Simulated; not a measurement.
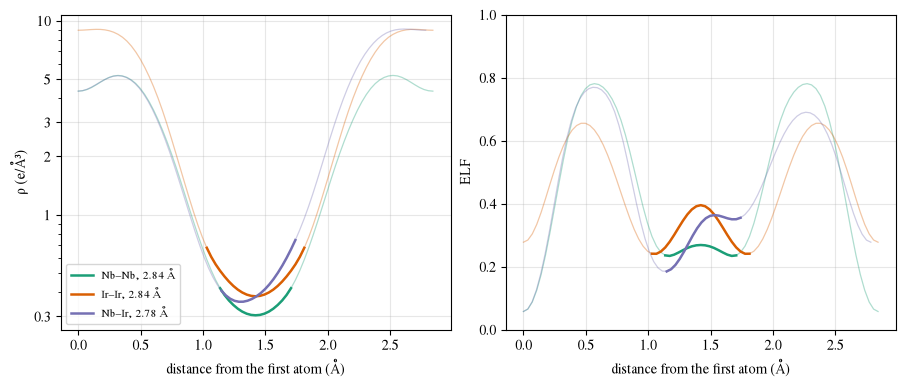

*NbIr. Valence electron density and electron localisation function along straight lines between neighbouring atoms. Thin, pale parts lie inside the atomic spheres.*

Space group P4/mmm; computed without spin polarisation.

Level of theory: DFT PBEsol, scalar-relativistic, plane waves, PAW.

In a PAW calculation such maps are meaningful between the atoms, not at the nuclei.

The calculation's input:

```
crystal:
  lattice:
    - [2.848000159, 0.0, 0.0]
    - [0.0, 2.848000159, 0.0]
    - [0.0, 0.0, 3.8630002157]
  atoms:
    - { symbol: Nb, position: [0.5, 0.5, 0.5] }
    - { symbol: Ir, position: [0.0, 0.0, 0.0] }
basis:
  ecutwfc: 420
kpoints:
  mp_grid: { grid: [14, 14, 12] }
hamiltonian:
  xc: pbesol
scf:
  occupations: { method: gaussian, width: 0.1 }
output:
  forces: true
  stress: true
  eigenvalues: true
  write_density: true
  write_potential: true
  elf: true
  volumetric_format: npy
relax:
  adjacent_minimum: "off"
  f_tol: 0.005
  max_steps: 80
  cell: { stress_tol: 0.05 }
```

Launched as:

```sh
dft run input.yaml --threads 2 --pin off --max-ram 5632MiB --backend cpu --events-out ev --progress --plain --runs-dir out
```

Below, planes, directions and counts refer to the conventional cell (a = 2.84 Å, b = 2.84 Å, c = 3.85 Å, α = 90.00°, β = 90.00°, γ = 90.00°).

The fields are those of the relaxed geometry.

> What can be read from the curves?

Nb–Nb (2.84 Å): the density is about 0.3 e/Å³ at the midpoint; the ELF is about 0.25 at the midpoint (no shared electron pair shows on this line).
Ir–Ir (2.84 Å): ρ at the midpoint is about 0.38 e/Å³; the ELF is about 0.40 at the midpoint.
Nb–Ir (2.78 Å): ρ at the midpoint is about 0.37 e/Å³; the ELF is about 0.30 at the midpoint.

Time and hardware: the PBEsol cell relaxation behind this (2 atoms in its input) took 11 s (wall time) on 2 threads of Intel Xeon 6975P-C (Granite Rapids), with a peak memory of 0.49 GiB. The host was shared with other jobs. The program was a development build.
